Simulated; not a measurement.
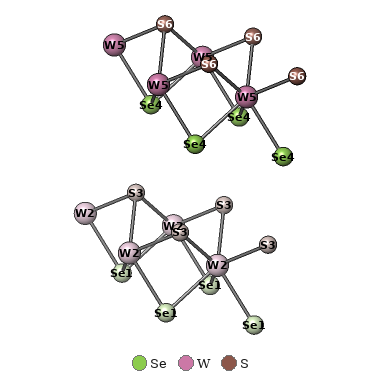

The system is a bilayer of two WSeS sheets (1H type) (6 atoms in the cell); the picture shows the structure at the first grid point; the lower layer is drawn fainter. The upper layer of a bilayer is slid over the lower one; relaxed at each slide: the heights of all atoms; the origin of the map has Se4 above S3. Places are given modulo a cell vector. The map is drawn in real space over the plane of the slide. Grid: 6 × 6 points; 10 points were computed and 26 follow by symmetry. All energies are given in meV/Å² relative to the lowest grid point. These are results of DFT PBE+D3(BJ), scalar-relativistic, plane waves, PAW, not measurements. Settings: cutoff 420 eV, k-mesh 9×9×1, gaussian smearing 0.05 eV, no spin polarisation.

Its coordinates:

```xyz
6
Lattice="3.2216 0.0000 0.0000 -1.6108 2.7900 0.0000 0.0000 0.0000 24.0207" Properties=species:S:1:pos:R:3 pbc="T T T"
Se    1.6108    0.9300    4.5000
W     0.0000    1.8600    6.2181
S     1.6108    0.9300    7.7582
Se    1.6108    0.9300   11.3339
W     0.0000    1.8600   13.0511
S     1.6108    0.9300   14.5935
```

Range: slide of the upper layer along the first cell vector from 0.000 to 0.833; slide of the upper layer along the second cell vector from 0.000 to 0.833.

**What landscape does the calculation give?**

The lowest grid point is at (2/6, 4/6) of the cell vectors. There is a further well near (4/6, 2/6) of the cell vectors (1.1 meV/Å² above the lowest at that grid point). The highest grid point, (0/6, 0/6) of the cell vectors, lies 11.3 meV/Å² above the lowest. On the interpolated surface the easiest way out of the lowest well to the well at (4/6, 2/6) of the cell vectors passes a barrier of about 2.9 meV/Å². Facing atoms of the upper layer at the lowest point: Se above a hollow, the W behind them above S; at the highest: Se above S, the W behind them above W. The relaxed distance between the facing planes is 2.95 Å at the lowest and 3.58 Å at the highest point.

| second ↓, first → | 0/6 | 1/6 | 2/6 | 3/6 | 4/6 | 5/6 |
| --- | --- | --- | --- | --- | --- | --- |
| 5/6 | 10.1 | 7.5 | 2.7 | 2.7 | 7.5 | 10.1 |
| 4/6 | 6.3 | 2.7 | 0.0 | 2.7 | 6.3 | 7.6 |
| 3/6 | 2.9 | 2.7 | 2.7 | 2.9 | 3.2 | 3.2 |
| 2/6 | 6.3 | 7.5 | 6.3 | 3.2 | 1.1 | 3.2 |
| 1/6 | 10.1 | 10.1 | 7.6 | 3.2 | 3.2 | 7.6 |
| 0/6 | 11.3 | 10.1 | 6.3 | 2.9 | 6.3 | 10.1 |

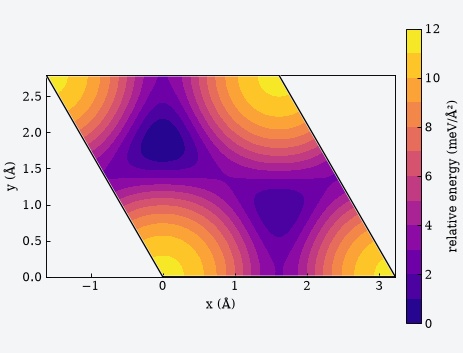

In the figure: filled contours, the outline of one cell of the plane. Between grid points the surface is interpolated.

Each point was launched as `dft run input.yaml --threads 1 --pin off --max-ram 3072MiB --backend cpu --events-out ev --progress --plain --runs-dir out`. Time for the 10 points that were run: 24 min on 1 thread of Arm Neoverse V1, with other jobs on the host.
